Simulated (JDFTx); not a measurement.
**NaF: 7 runs along one coordinate**

System: NaF (Fm-3m, 2 atoms in the cell).
Method: Kohn-Sham DFT of a periodic cell, LDA, PseudoDojo-SR-LDA-0.4.1-standard, no spin polarisation (JDFTx 1.7.0 (patched build)).

The 7 runs differ only in the geometry, by an even scaling of the cell at fixed fractional positions. The structure derives from an entry of the Crystallography Open Database.

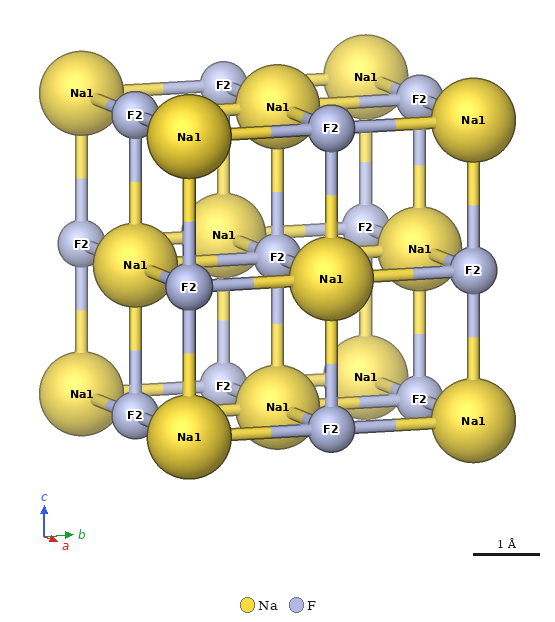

Figure 1. The structure of run 4 (ball-and-stick view of the cell 4 times as large as that of the calculation, set on its symmetry axes, seen slightly off an axis; atoms are numbered from 1 in the order of the input). An atom can appear more than once, as a periodic image.

## Input of run 4
```
lattice Face-Centered Cubic 8.7683292183
coords-type Lattice
ion Na     0.0000000000     0.0000000000     0.0000000000 1
ion F      0.5000000000     0.5000000000     0.5000000000 1

ion-species pseudo/Na.upf
ion-species pseudo/F.upf
elec-cutoff 44 352
elec-ex-corr lda-PW
kpoint-folding 10 10 10
elec-smearing Fermi 0.0018374661
elec-n-bands 14
electronic-SCF nIterations 100 energyDiffThreshold 1e-09
electronic-minimize nIterations 30 energyDiffThreshold 1e-7
forces-output-coords Cartesian

dump-name run.$VAR
dump End Ecomponents EigStats BandEigs Kpoints Forces Stress
```

Command:
```bash
jdftx -c 1 -i NaF.in -o NaF.out
```

Lattice vectors (Å) and fractional positions of run 4:
```
   0.000000    2.320000    2.320000
   2.320000    0.000000    2.320000
   2.320000    2.320000    0.000000
Na  0.000000  0.000000  0.000000
F   0.500000  0.500000  0.500000
```

Run 3 has the same physical settings and fractional positions; its lattice vectors (Å) are:
```
   0.000000    2.304429    2.304429
   2.304429    0.000000    2.304429
   2.304429    2.304429    0.000000
```

## Results, with one run withheld

| run | volume per atom (Å³) | free energy per atom, from the lowest run given (meV) | pressure (GPa) | gap on the mesh (eV) |
| --- | --- | --- | --- | --- |
| 1 | 11.738 | 0.00 | −1.66 | 6.31 |
| 2 | 11.988 | 3.42 | −2.73 | 6.19 |
| 3 | 12.237 | ? | ? | ? |
| 4 | 12.487 | 14.79 | −4.50 | 5.97 |
| 5 | 12.737 | 22.38 | −5.23 | 5.87 |
| 6 | 12.987 | 31.04 | −5.88 | 5.77 |
| 7 | 13.236 | 40.65 | −6.45 | 5.68 |

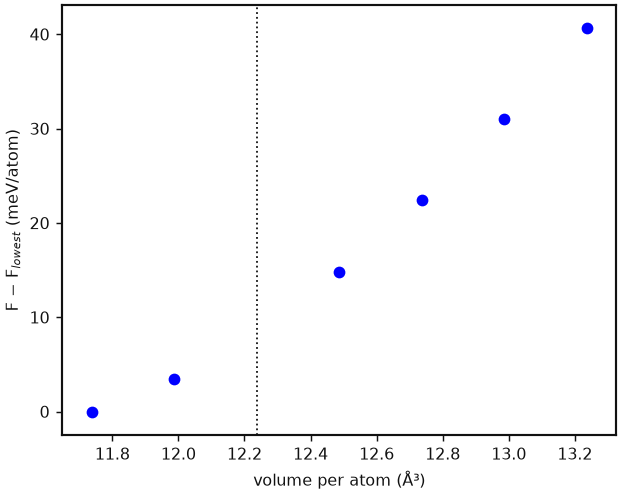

Figure 2. Free energy per atom of the runs given; the dotted line marks run 3.

Estimate the energy of run 3 from the others.

A cubic polynomial in V^(−2/3) (the Birch–Murnaghan form), fitted to the 6 runs given, misses them by at most 0.01 meV per atom. With x = V^(−2/3) − 0.18556 Å⁻², it reads F = 15.443 − 2882.4 x + 1.1816e+05 x² + 1.9778e+05 x³ (meV per atom). At run 3 it gives 8.40 meV per atom, and the run itself gives 8.42. The slope of the fit gives a pressure −dF/dV of −3.66 GPa there, and the run prints −3.67 GPa. The fit has no minimum inside this range. The gap on the mesh goes, without turning, from 6.31 eV in run 1 to 5.68 eV in run 7; run 3 has 6.08 eV. These are gaps of this functional on this mesh, which can miss the band edges; they aren't the measured gap.

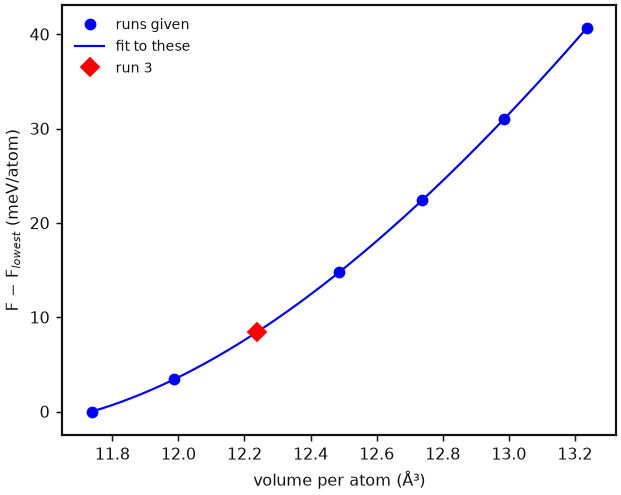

Figure 3. The fit and the withheld run.

## Some lines of the output (run 3)
```
[...]
unit cell volume = 165.164
     Etot =      -69.7577896300939528
	HOMO-LUMO gap: +0.223402
	Optical gap  : +0.223402 at state 0 ( [ +0.000000 +0.000000 +0.000000 ] spin 0 )
```

Timing: 7 timed runs behind this (LDA equation of state; inputs of 2 atoms) took 52 to 55 s of wall time each (median 54 s), on one thread of Arm Neoverse V2. The hosts were shared with other jobs.
